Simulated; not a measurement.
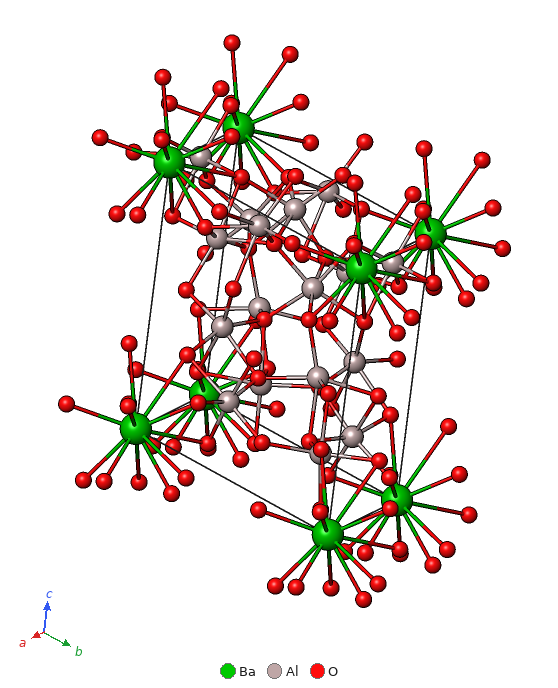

Ball-and-stick representation of a periodic structure, projected slightly off an axis. The cell (the run's own, in a reduced setting) is outlined; an atom on or near a face, edge or corner is repeated at each equivalent position. Some neighbours outside the box are added.

- Formula: BaAl15O24.
- All rotations and mirrors are lost; the group is P1.
- The cell has 40 atoms, namely 1 Ba, 15 Al, 24 O.

Its origin is a structure listed in the Materials Project, repeated into a supercell with a point defect put in. The atoms were relaxed in a fixed cell with DFT, PBE, plane-wave PAW, scalar-relativistic.

At this level of theory the cell isn't at rest (compressed, at 13 GPa), so its distances can differ from those at equilibrium, the more so the softer the solid.

The run behind this (40 atoms in its input) took 4.9 min (wall time) on one thread of Intel Xeon Platinum 8488C (Sapphire Rapids), with a peak memory of 1.2 GiB. The host was shared with other jobs. The program was a development build.
